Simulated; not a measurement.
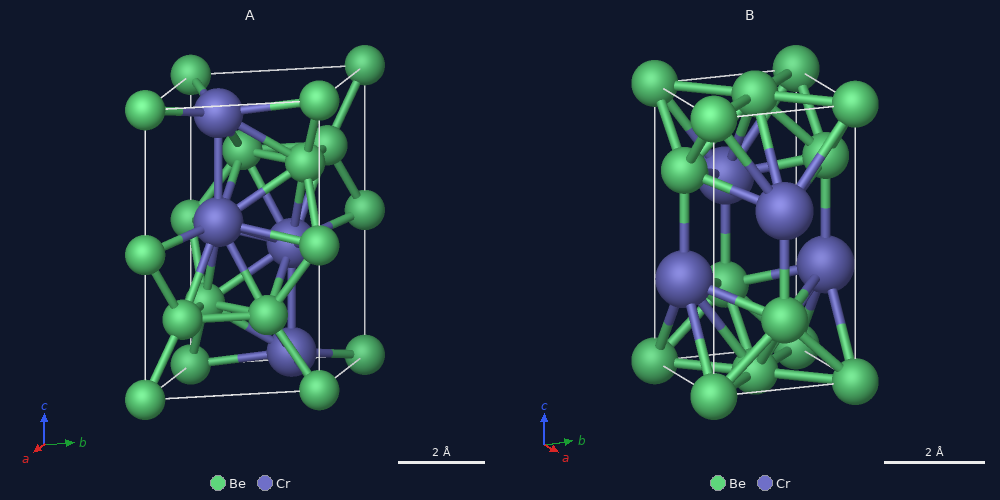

Two structures of Be$_{2}$Cr, each relaxed to rest (conventional cells in solid outline, small ones repeated, not to one scale). Method: DFT PBE, scalar-relativistic, plane waves, PAW, without spin polarisation (spin-restricted runs, not always the ground states).

What are A and B?

Answer. A: 12 atoms a cell on a primitive hexagonal lattice, P6_3/mmc. B: 6 atoms a cell on a primitive tetragonal lattice, P4/nmm.

Compare their energies: which is lower?

Answer. A is lower, by 209 meV/atom at this level of theory (energies at zero smearing). Volumes: A 8.8, B 9.0 Å³/atom.

One or both may be structure types tried for this composition rather than known phases.

Of two timed runs behind this (PBE cell relaxation; inputs of 6 to 12 atoms), the shorter took 34 s of wall time and the longer 89 s, on one thread of Arm Neoverse V1. The hosts were shared, and the program was a development build.
